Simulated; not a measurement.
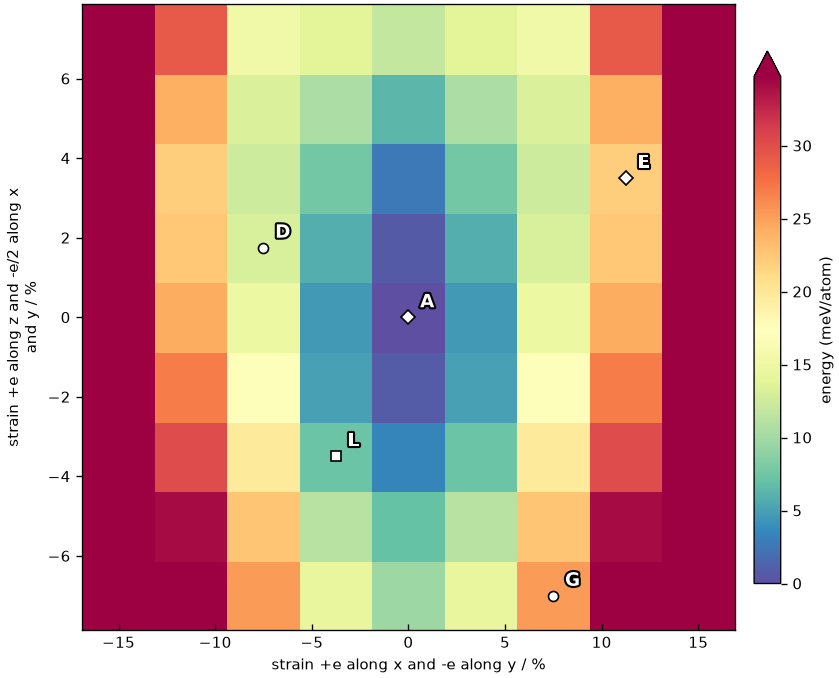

Bi (Im-3m, No. 229; 1 atom in the cell). The energy is mapped over two homogeneous strains (x, y and z along the cube axes). First axis: strain +e along x and -e along y. Second axis: strain +e along z and -e/2 along x and y. Nothing is relaxed (symmetry fixes all fractional coordinates). The scan uses a 9 × 9 grid; 45 points were computed and 36 follow by symmetry. Points are written as (first, second). All energies are given in meV/atom relative to the lowest grid point. Theory: DFT PBE+D3(BJ), scalar-relativistic, plane waves, PAW. Settings: cutoff 420 eV, k-mesh 16×16×16, gaussian smearing 0.15 eV, no spin polarisation.

The picture shows one coloured cell a grid point, one colour for all values above the top of the scale, lettered points.

### Is G the lowest point of the computed grid?

No. G lies 25.3 meV/atom above the lowest grid point, which is at (0.00 %, 0.00 %).

### What kind of point is each of A, D: minimum, saddle, maximum or slope?

A: minimum; D: on a slope. (In these two coordinates alone; a stationary point may lie a little off the grid point.)

The run behind this took 3.9 min of wall time on one thread of Intel Xeon 6975P-C (Granite Rapids). Command: `dft run input.yaml --threads 1 --pin off --max-ram 2048MiB --backend cpu --events-out ev --progress --plain --runs-dir out`. The host was shared with other jobs. The program was a development build.
